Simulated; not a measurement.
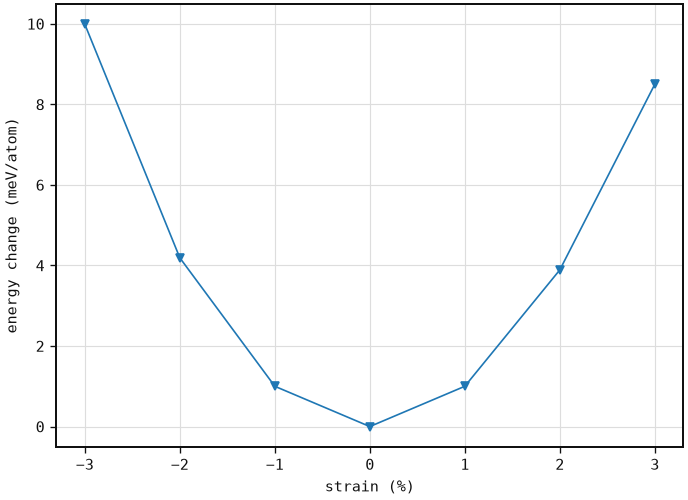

Plotted: energy change against strain.

How it was computed, with an electronic-structure code: energy, stress and cell of a relaxed crystal along a series of strains, atoms and what the cell freedom names relaxed within the symmetry; stress is positive in compression; plane waves with PAW datasets, Γ-centred k mesh; energies extrapolated to zero smearing. Level: r2SCAN, no spin polarisation.

### For which of these solids was it computed?
A. CsHgBr₃, Pm-3m (No. 221), 35.2 Å³/atom, strain kind biaxial ab
B. VPt₂, Immm (No. 71), 14.4 Å³/atom, strain kind isotropic
C. HfRu, Pm-3m (No. 221), 16.9 Å³/atom, strain kind uniaxial c

A, CsHgBr₃: energy change from 0.00 meV/atom to 9.99 meV/atom. The others give: VPt₂, energy change from 0 meV/atom to 500 meV/atom; HfRu, energy change from 0.00 meV/atom to 18.02 meV/atom.

For HfRu, limits of the calculation: given cell holds a small stress on this mesh.

For VPt₂, limits of the calculation: far from the equilibrium volume.

Cost: 21 timed runs behind this (inputs of 2 to 6 atoms) took 14 s to 2.8 min of wall time each (median 1.8 min), on one thread of AMD EPYC 9R45 (Zen 5) or Arm Neoverse V2. The hosts were shared, and the program was a development build.
